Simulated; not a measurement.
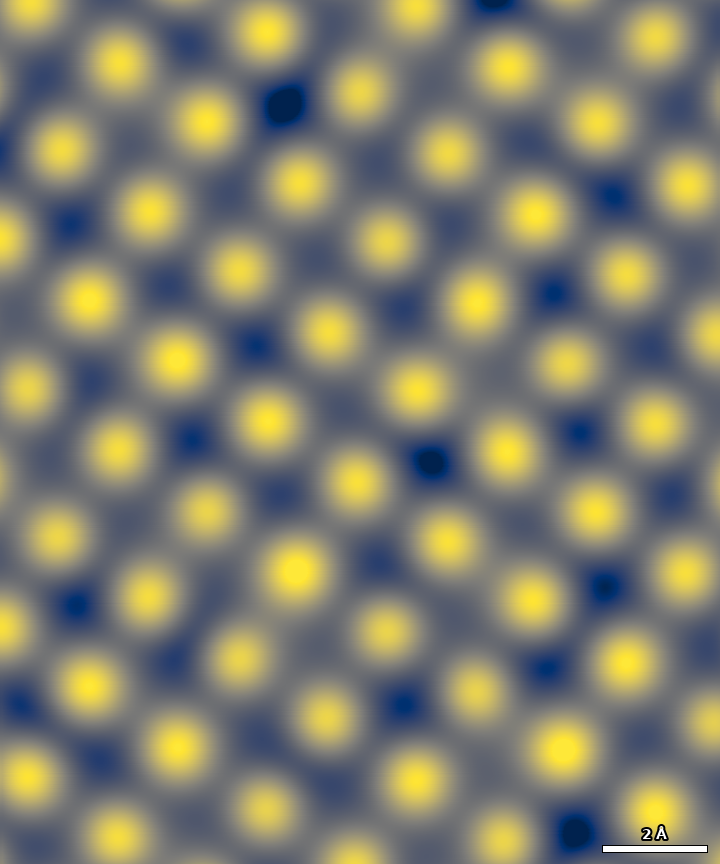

An image along [001] of one of the structures below (computed or model cells, partly hypothetical, each in its standard cell). Simulated as the projected potential of neutral atoms (B = 0.8 Å²) blurred by a 0.98 Å probe, the thin-sample limit of integrated differential phase contrast. The display is stretched by a gamma of 0.65; percentages refer to the linear signal. A slight drift and the speckle of an amorphous layer were added.

A. Cs
Space group Pm-3m (No. 221). a = 5.034 Å, b = 5.034 Å, c = 5.034 Å, α = 90.00°, β = 90.00°, γ = 90.00°
```
atom  site  symmetry       x       y       z
  Cs    1a      m-3m  0.0000  0.0000  0.0000
```

B. V
Space group Im-3m (No. 229). a = 2.958 Å, b = 2.958 Å, c = 2.958 Å, α = 90.00°, β = 90.00°, γ = 90.00°
```tsv
atom	site	symmetry	x	y	z
V	2a	m-3m	0.0000	0.0000	0.0000
```

C. V
Space group P6/mmm (No. 191). a = 4.436 Å, b = 4.436 Å, c = 2.372 Å, α = 90.00°, β = 90.00°, γ = 120.00°
```
atom  site  symmetry       x       y       z
   V    1a     6/mmm  0.0000  0.0000  0.0000
   V    2d      -6m2  0.3333  0.6667  0.5000
```

D. K
Space group Im-3m (No. 229). a = 5.225 Å, b = 5.225 Å, c = 5.225 Å, α = 90.00°, β = 90.00°, γ = 90.00°
```
atom  site  symmetry       x       y       z
   K    2a      m-3m  0.0000  0.0000  0.0000
```

Question: Which structure was imaged?

Answer: B, V. Along [001] the projected cells are A 5.03 × 5.03 Å, 90°; B 2.09 × 2.09 Å, 90°; C 2.56 × 2.56 Å, 120°; D 3.69 × 3.69 Å, 90°. The image repeats as B does.

Structure B: the input geometry of a calculation.

Timing: 4 timed runs behind this needed 2.9 to 26 s of wall time each, on 1 to 4 threads of Intel Xeon Platinum 8259CL (Skylake/Cascade Lake), where recorded. Launch command of the longest: `dft run input.yaml --threads 1 --pin off --max-ram 3584MiB --backend cpu --events-out ev --progress --plain --runs-dir out`. Some hosts were shared, and the program was a development build.
